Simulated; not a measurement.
# Two runs on Li$_{2}$ZrN$_{2}$

System: Li$_{2}$ZrN$_{2}$ (P1, 5 atoms in the cell).
Method of the first run: Kohn-Sham DFT of a periodic cell, PBE, built-in PAW, no spin polarisation.

The structure derives from a Materials Project entry. Text and figures count atoms from 1; the logs count them from 0 in places.

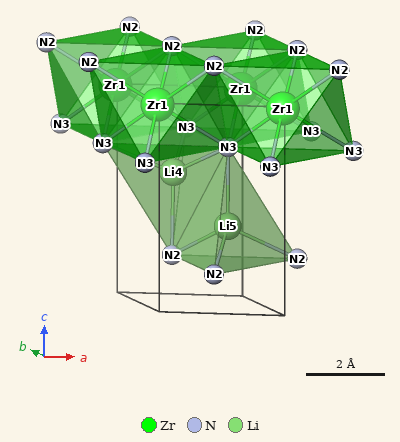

The structure as given in the input (polyhedral view of the cell of the calculation, seen slightly off an axis; polyhedra are completed across the faces of the cell; atoms are numbered from 1 in the order of the input).

## Input file, the first run
```yaml
crystal:
  lattice:
    - [3.2783064705, 0.0, 0.0]
    - [-1.6391532353, 2.8390966849, 0.0]
    - [0.0, 0.0, 5.43381109]
  atoms:
    - { symbol: Zr, position: [-0.012297, 0.005612, -0.007674] }
    - { symbol: "N", position: [0.326605, 0.67256, 0.216128] }
    - { symbol: "N", position: [0.663756, 0.342601, 0.770114] }
    - { symbol: Li, position: [0.337971, 0.67368, 0.612506] }
    - { symbol: Li, position: [0.654823, 0.325372, 0.391602] }
hamiltonian:
  xc: pbe
  pseudopotentials: { kind: paw }
kpoints:
  mp_grid: { grid: [9, 9, 5] }
scf:
  occupations: { method: fermi_dirac, width: 0.05 }
output:
  forces: true
  stress: true
  eigenvalues: true
  write_density: true
  write_potential: true
  elf: true
  volumetric_format: npy
```

Command:
```bash
dft run input.yaml --threads 2 --pin off --max-ram 5120MiB --backend cpu --events-out ev --progress --plain --runs-dir out
```

Hardware: 2 threads of Intel Xeon @ 2.70GHz, 189 GiB of memory available, shared host.

## Output, shortened to warnings, some set-up lines, iterations and results (the first run)
```
Basis set: ecut = 420 eV, 1003 PW (Γ), exchange–correlation on 48×48×80 points (8 copies of the dense FFT grid, shifted against one another)
Symmetry: 1 space group operations
k-points: 203 of 405 (time reversal used)
Initial density: superposition of atomic densities (neutral atoms: chi_scale 0, normalization atom), corrected by the library's trained network
[...]
SCF iter   1: F=—  HF=-5366.874335 eV  |F-HF|=—  |Δ(HF+E_count)|=         —  Δρ=1.74e-3  dr2=1.40e-3  ethr=1.77e-3  ⟨swp⟩=5.7  Hψ=17089  notcnv=0
SCF iter   2: F=—  HF=-5366.873955 eV  |F-HF|=—  |Δ(HF+E_count)|=   3.80e-4  Δρ=8.12e-4  dr2=1.92e-4  ethr=5.01e-6  ⟨swp⟩=2.1  Hψ=7095  notcnv=0
SCF iter   3: F=—  HF=-5366.874047 eV  |F-HF|=—  |Δ(HF+E_count)|=   9.12e-5  Δρ=1.98e-4  dr2=2.47e-5  ethr=6.86e-7  ⟨swp⟩=2.2  Hψ=5499  notcnv=0
SCF iter   4: F=—  HF=-5366.874009 eV  |F-HF|=—  |Δ(HF+E_count)|=   3.80e-5  Δρ=5.85e-5  dr2=1.18e-6  ethr=8.81e-8  ⟨swp⟩=2.0  Hψ=4915  notcnv=0
SCF iter   5: F=-5366.874009 eV  HF=-5366.874009 eV  |F-HF|=5.35e-9  |Δ(HF+E_count)|=   5.01e-7  Δρ=1.15e-5  dr2=5.40e-8  ethr=4.20e-9  ⟨swp⟩=2.2  Hψ=5293  notcnv=0
SCF iter   6: F=-5366.874009 eV  HF=-5366.874009 eV  |F-HF|=3.10e-10  |Δ(HF+E_count)|=   2.42e-8  Δρ=2.69e-6  dr2=2.47e-9  ethr=1.93e-10  ⟨swp⟩=7.6  Hψ=23100  notcnv=0
SCF 1 converged in 6 iterations: F = -5366.874009 eV  dr2 = 2.47e-9
SCF converged after 6 iterations
Free energy (F): -5366.874009 eV
Harris-Foulkes:  -5366.874009 eV  (|F-HF|=3.10e-10)
Internal energy: -5366.874009 eV  (E = F + TS)
E sigma→0 (E₀):  -5366.874009 eV
Fermi energy:    10.490320 eV
--- Per-component energies (eV) ---
  E_band       = -237.566600
  E_kinetic    = 643.024526
  E_local      = -1314.350983  (includes V_loc(G=0)·N_el)
  E_nonlocal   = 101.180189
  E_hartree    = 425.578610
  E_xc         = -307.409770
  E_vxc        = -376.765866  (∫ρ·V_xc dr)
  E_paw        = -3249.010102  (= ΣΔE_a)
  E_vpaw       = -141.810748  (= ΣTr[D̂ρ^β])
  E_aug_tail   = 0.000222  (compensation charges beyond the density's cutoff)
  E_ewald      = -1665.886701
  E_smearing   = -0.000000  (= −TS)
  E_closure    = 0.000000  (closes the sum)
  Σ components = -5366.874009   (vs F -5366.874009, Δ=0.00e0)
--- Forces (eV/Å), atoms counted from 1 ---
  atom   1  Zr     0.11517105    -0.00051047     0.57760112
  atom   2  N      0.02686285    -0.04754144     0.12574103
  atom   3  N      0.01114458    -0.08350389    -0.09476017
  atom   4  Li    -0.16712021    -0.05145955    -0.03403261
  atom   5  Li     0.01394139     0.18301571    -0.57453629
  max |Σ_I F_I| component: 1.31e-5 eV/Å
--- Stress (GPa, compression-positive) ---
        1.630493      -0.096662       0.303569
       -0.096662       1.860905       0.250380
        0.303568       0.250376       0.918709
  P = ⅓ Tr σ = 1.4700 GPa (14.700 kbar)
```

The input of the second run differs as follows (lines with − go, lines with + come):
```diff
-    - { symbol: Zr, position: [-0.012297, 0.005612, -0.007674] }
-    - { symbol: "N", position: [0.326605, 0.67256, 0.216128] }
-    - { symbol: "N", position: [0.663756, 0.342601, 0.770114] }
-    - { symbol: Li, position: [0.337971, 0.67368, 0.612506] }
-    - { symbol: Li, position: [0.654823, 0.325372, 0.391602] }
+    - { symbol: Zr, position: [0.0, 0.0, 0.0] }
+    - { symbol: "N", position: [0.3333333333, 0.6666666667, 0.22310477] }
+    - { symbol: "N", position: [0.6666666667, 0.3333333333, 0.77689523] }
+    - { symbol: Li, position: [0.3333333333, 0.6666666667, 0.61642672] }
+    - { symbol: Li, position: [0.6666666667, 0.3333333333, 0.38357328] }
-  write_density: true
-  write_potential: true
-  elf: true
-  volumetric_format: npy
```

What does this change do to the results?

With the same functional and potentials, the second run lies 6.7 meV per atom lower. The largest force goes from 0.603 to 0.062 eV/Å. The number of SCF iterations is the same. The irreducible k-points go from 203 to 50. On the same kind of shared host the second run took about 0.15 times as long.

## Output, shortened to warnings, some set-up lines, iterations and results (the second run)
```
Basis set: ecut = 420 eV, 1003 PW (Γ), exchange–correlation on 48×48×80 points (8 copies of the dense FFT grid, shifted against one another)
Symmetry: 12 space group operations
k-points: 50 of 405
Initial density: superposition of atomic densities (neutral atoms: chi_scale 0, normalization atom), corrected by the library's trained network
[...]
SCF iter   1: F=—  HF=-5366.907641 eV  |F-HF|=—  |Δ(HF+E_count)|=         —  Δρ=1.73e-3  dr2=1.42e-3  ethr=1.77e-3  ⟨swp⟩=5.7  Hψ=4213  notcnv=0
SCF iter   2: F=—  HF=-5366.907223 eV  |F-HF|=—  |Δ(HF+E_count)|=   4.19e-4  Δρ=8.08e-4  dr2=1.90e-4  ethr=5.06e-6  ⟨swp⟩=2.2  Hψ=1874  notcnv=0
SCF iter   3: F=—  HF=-5366.907316 eV  |F-HF|=—  |Δ(HF+E_count)|=   9.36e-5  Δρ=2.14e-4  dr2=2.68e-5  ethr=6.79e-7  ⟨swp⟩=2.3  Hψ=1341  notcnv=0
SCF iter   4: F=—  HF=-5366.907369 eV  |F-HF|=—  |Δ(HF+E_count)|=   5.25e-5  Δρ=5.77e-5  dr2=1.02e-6  ethr=9.57e-8  ⟨swp⟩=2.0  Hψ=1212  notcnv=0
SCF iter   5: F=-5366.907369 eV  HF=-5366.907369 eV  |F-HF|=2.68e-9  |Δ(HF+E_count)|=   5.28e-7  Δρ=1.08e-5  dr2=4.81e-8  ethr=3.63e-9  ⟨swp⟩=2.3  Hψ=1488  notcnv=0
SCF iter   6: F=-5366.907369 eV  HF=-5366.907369 eV  |F-HF|=4.12e-10  |Δ(HF+E_count)|=   1.92e-8  Δρ=2.59e-6  dr2=2.12e-9  ethr=1.72e-10  ⟨swp⟩=4.4  Hψ=3507  notcnv=0
SCF 1 converged in 6 iterations: F = -5366.907369 eV  dr2 = 2.12e-9
SCF converged after 6 iterations
Free energy (F): -5366.907369 eV
Harris-Foulkes:  -5366.907369 eV  (|F-HF|=4.12e-10)
Internal energy: -5366.907369 eV  (E = F + TS)
E sigma→0 (E₀):  -5366.907369 eV
Fermi energy:    10.458666 eV
--- Per-component energies (eV) ---
  E_band       = -237.675304
  E_kinetic    = 643.118082
  E_local      = -1319.705265  (includes V_loc(G=0)·N_el)
  E_nonlocal   = 101.199362
  E_hartree    = 428.172583
  E_xc         = -307.439516
  E_vxc        = -376.806251  (∫ρ·V_xc dr)
  E_paw        = -3249.020788  (= ΣΔE_a)
  E_vpaw       = -141.825542  (= ΣTr[D̂ρ^β])
  E_aug_tail   = 0.000238  (compensation charges beyond the density's cutoff)
  E_ewald      = -1663.232065
  E_smearing   = -0.000000  (= −TS)
  E_closure    = -0.000000  (closes the sum)
  Σ components = -5366.907369   (vs F -5366.907369, Δ=0.00e0)
--- Forces (eV/Å), atoms counted from 1 ---
  atom   1  Zr     0.00000000     0.00000000     0.00000000
  atom   2  N     -0.00000000    -0.00000000     0.06165554
  atom   3  N      0.00000000     0.00000000    -0.06165554
  atom   4  Li     0.00000000    -0.00000000     0.01932091
  atom   5  Li    -0.00000000     0.00000000    -0.01932091
  max |Σ_I F_I| component: 1.39e-17 eV/Å
--- Stress (GPa, compression-positive) ---
        1.519984      -0.000000      -0.000000
       -0.000000       1.519984       0.000000
       -0.000000       0.000000       1.664760
  P = ⅓ Tr σ = 1.5682 GPa (15.682 kbar)
```

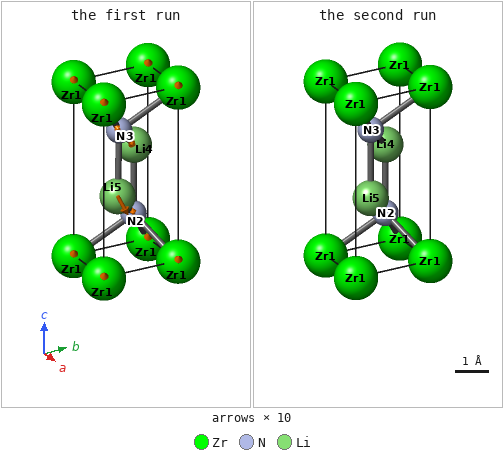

The two input geometries at one scale (ball-and-stick view of the cell of the calculation, seen slightly off an axis). The orange arrows on the first give the shifts of the atoms relative to the cell, with their mean removed, magnified 10 times. Li5 moves most: 0.071 Å. Largest moves by element: Li 0.071 Å, Zr 0.033 Å, N 0.023 Å. (The mean shift of all atoms is removed.) The cell doesn't change. Among the contacts that change: N3–Li5 2.057 → 2.137 Å, N2–Li5 2.142 → 2.084 Å, N3–Li4 2.052 → 2.084 Å, Zr1–N3 2.268 → 2.248 Å.

## The two runs side by side

```tsv
quantity	the first run	the second run
outcome	converged	converged
free energy per atom (eV)	−1073.3748	−1073.3815
gap on the mesh (eV)	1.77	1.78
pressure (GPa)	1.47	1.57
largest force (eV/Å)	0.603	0.062
SCF iterations	6	6
irreducible k-points	203	50
plane waves at Γ	1003	1003
wall time (shared host)	15 s	2.2 s
```
